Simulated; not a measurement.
## AgCl: 6 runs along one coordinate

System: AgCl (Cmcm, 4 atoms in the cell).
Method: DFT, PBE, all-electron LAPW, scalar-relativistic, no spin polarisation.

The 6 runs differ only in the geometry, by a strain of the cell at fixed fractional positions. Against run 4, the strain is εxx = η and εyy = η. The structure derives from a Materials Project entry.

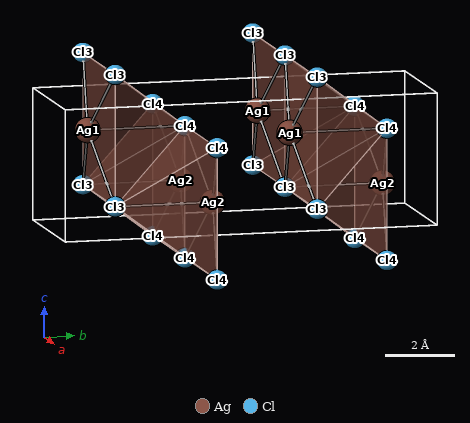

Figure 1. The structure of run 4 (polyhedral view of the cell 2 times as large as that of the calculation, set on its symmetry axes, seen slightly off an axis; polyhedra are completed across the faces of the cell; atoms are numbered from 1 in the order of the input).

**Input of run 4**
```yaml
crystal:
  lattice:
    - [1.8896188, -5.6121611882, 0.0]
    - [1.8896188, 5.6121611882, 0.0]
    - [0.0, 0.0, 3.92403735]
  atoms:
    - { symbol: Ag, position: [0.3965554, 0.6034446, 0.75] }
    - { symbol: Ag, position: [0.6034446, 0.3965554, 0.25] }
    - { symbol: Cl, position: [0.86544873, 0.13455127, 0.25] }
    - { symbol: Cl, position: [0.13455127, 0.86544873, 0.75] }
kpoints:
  mp_grid: { grid: [9, 9, 8] }
  band_path:
    path:
      - [0.0, 0.0, 0.0]
      - [-0.5, 0.5, 0.0]
      - [-0.2783418463, 0.7216581537, 0.0]
      - [0.2783418463, 0.2783418463, 0.0]
      - [0.0, 0.0, 0.0]
      - [0.0, 0.0, 0.5]
      - [0.2783418463, 0.2783418463, 0.5]
      - [-0.2783418463, 0.7216581537, 0.5]
      - [-0.5, 0.5, 0.5]
    npoints: 5
scf:
  occupations: { method: fermi_dirac, width: 0.03 }
hamiltonian:
  xc: pbe
  pseudopotentials: { kind: all_electron, lapw: { basis_error: 0.001 } }
output:
  forces: true
  stress: true
  eigenvalues: true
```

Command:
```bash
dft run input.yaml --threads 1 --pin off --max-ram 6144MiB --backend cpu --events-out ev --progress --plain --runs-dir out
```

Run 3 differs from it as follows:
```diff
-    - [1.8896188, -5.6121611882, 0.0]
-    - [1.8896188, 5.6121611882, 0.0]
+    - [1.852200606, -5.5010292834, 0.0]
+    - [1.852200606, 5.5010292834, 0.0]
```

**Results, with one run withheld**

| run | strain parameter η (%) | free energy per atom, from the lowest run given (meV) | pressure (GPa) |
| --- | --- | --- | --- |
| 1 | −3.9604 | 29.56 | 5.38 |
| 2 | −2.9703 | 18.07 | 4.02 |
| 3 | −1.9802 | ? | ? |
| 4 | 0.0000 | 0.80 | 0.71 |
| 5 | 0.9901 | 0.00 | −0.17 |
| 6 | 1.9802 | 1.34 | −0.96 |

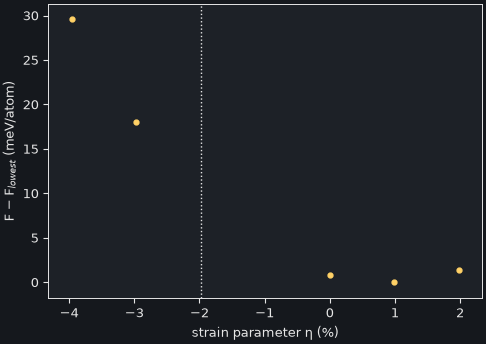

Figure 2. Free energy per atom of the runs given; the dotted line marks run 3.

Fit the runs given and predict run 3.

A cubic polynomial in the coordinate, fitted to the 5 runs given, misses them by at most 0.01 meV per atom. With x = η + 0.7921, it reads F = 3.0928 − 3.8966 x + 1.2842 x² − 0.038636 x³ (meV per atom). At run 3 it gives 9.60 meV per atom, and the run itself gives 9.61. The fit has its minimum at η = 0.8461 %.

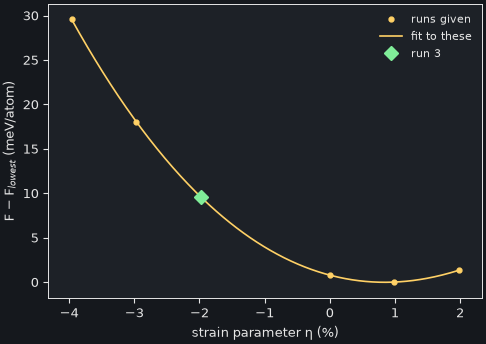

Figure 3. The fit and the withheld run.

**Output, shortened to warnings, some set-up lines, iterations and results (run 3)**
```
Basis set: ecut = 219.455748334881 eV, 601 PW (Γ), FFT grids on a1+a2, a2, a3, exchange–correlation at level 2
Symmetry: 8 space group operations
k-points: 125 of 648
Initial density: superposition of atomic densities (chi_scale 0.1, normalization cell, long waves kept (reshape's long-wave potential 0.08 eV rms))
[...]
SCF iter   1: F=—  HF=-314430.676855 eV  |F-HF|=—  |Δ(HF+E_count)|=         —  Δρ=2.38e-2  dr2=9.33e-1  ethr=1.37e-3  ⟨swp⟩=2.0  Hψ=33745  notcnv=0
SCF iter   2: F=—  HF=-314430.229667 eV  |F-HF|=—  |Δ(HF+E_count)|=   4.47e-1  Δρ=9.01e-3  dr2=1.38e-1  ethr=1.37e-3  ⟨swp⟩=3.0  Hψ=16211  notcnv=0
SCF iter   3: F=—  HF=-314430.203995 eV  |F-HF|=—  |Δ(HF+E_count)|=   2.57e-2  Δρ=7.46e-3  dr2=9.82e-2  ethr=2.02e-4  ⟨swp⟩=2.0  Hψ=15571  notcnv=0
SCF iter   4: F=—  HF=-314430.183445 eV  |F-HF|=—  |Δ(HF+E_count)|=         —  Δρ=2.86e-3  dr2=1.42e-2  ethr=1.44e-4  ⟨swp⟩=2.0  Hψ=15877  notcnv=0  defer=1
SCF iter   5: F=—  HF=-314430.185055 eV  |F-HF|=—  |Δ(HF+E_count)|=   1.61e-3  Δρ=5.81e-4  dr2=2.33e-4  ethr=3.43e-7  ⟨swp⟩=2.0  Hψ=26060  notcnv=0
SCF iter   6: F=—  HF=-314430.185282 eV  |F-HF|=—  |Δ(HF+E_count)|=   2.27e-4  Δρ=1.68e-4  dr2=2.90e-5  ethr=3.42e-7  ⟨swp⟩=3.0  Hψ=15391  notcnv=0
SCF iter   7: F=—  HF=-314430.185298 eV  |F-HF|=—  |Δ(HF+E_count)|=   1.59e-5  Δρ=5.59e-5  dr2=4.20e-6  ethr=4.27e-8  ⟨swp⟩=2.8  Hψ=15151  notcnv=0
SCF iter   8: F=—  HF=-314430.185298 eV  |F-HF|=—  |Δ(HF+E_count)|=   1.43e-8  Δρ=1.62e-5  dr2=3.81e-7  ethr=6.17e-9  ⟨swp⟩=2.9  Hψ=15173  notcnv=0
SCF iter   9: F=-314430.185298 eV  HF=-314430.185298 eV  |F-HF|=6.64e-9  |Δ(HF+E_count)|=   7.43e-8  Δρ=7.18e-6  dr2=5.82e-8  ethr=5.60e-10  ⟨swp⟩=2.6  Hψ=15112  notcnv=0
SCF 1 converged in 9 iterations: F = -314430.185298 eV  dr2 = 5.82e-8
NSCF: frozen V_eff on 41 k-points
SCF converged after 9 iterations
Free energy (F): -314430.185298 eV
Harris-Foulkes:  -314430.185298 eV  (|F-HF|=6.64e-9)
Internal energy: -314430.185297 eV  (E = F + TS)
E sigma→0 (E₀):  -314430.185297 eV
Entropy (-TS):   -0.000002 eV (-0.000 meV/atom)
Fermi energy:    10.319914 eV
--- Per-component energies (eV) ---
  E_band       = -3670.065861
  E_kinetic    = 327744.675851
  E_xc         = -9669.353547
  E_electrostatic = -632505.507600  (all electrons and nuclei)
  E_smearing   = -0.000002  (= −TS)
  E_closure    = 0.000000  (closes the sum)
  E_atoms      = -314419.622190  (free atoms, spherical and without spin; not in F)
  Σ components = -314430.185298   (vs F -314430.185298, Δ=0.00e0)
  Basis errors (estimates in eV, not in F): energy 3.8e-4 per atom: plane waves 3.3e-4 (1.8e-4 summed), levels above the bands 2.6e-118, relativity 8.1e-8, radial functions 4.5e-5, core shells 1.6e-7; eigenvalues (radial functions only) 3.9e-6; not estimated: angular momenta, meshes, grids; target …
--- Forces (eV/Å), atoms counted from 1 ---
  atom   1  Ag     0.00000000     0.00116244     0.00000000
  atom   2  Ag     0.00000000    -0.00116244     0.00000000
  atom   3  Cl     0.00000000     0.01856112     0.00000000
  atom   4  Cl     0.00000000    -0.01856112     0.00000000
  max |Σ_I F_I| component: 0.00e0 eV/Å
--- Stress (GPa, compression-positive) ---
        2.909549       0.000000       0.000000
        0.000000       2.672581       0.000000
        0.000000       0.000000       2.804787
  P = ⅓ Tr σ = 2.7956 GPa (27.956 kbar)
```

Cost: 6 timed runs behind this (inputs of 4 atoms) took 79 to 91 s of wall time each (median 85 s), on one thread of Arm Neoverse V2. The hosts were shared, so the times are rough. The program was a development build.
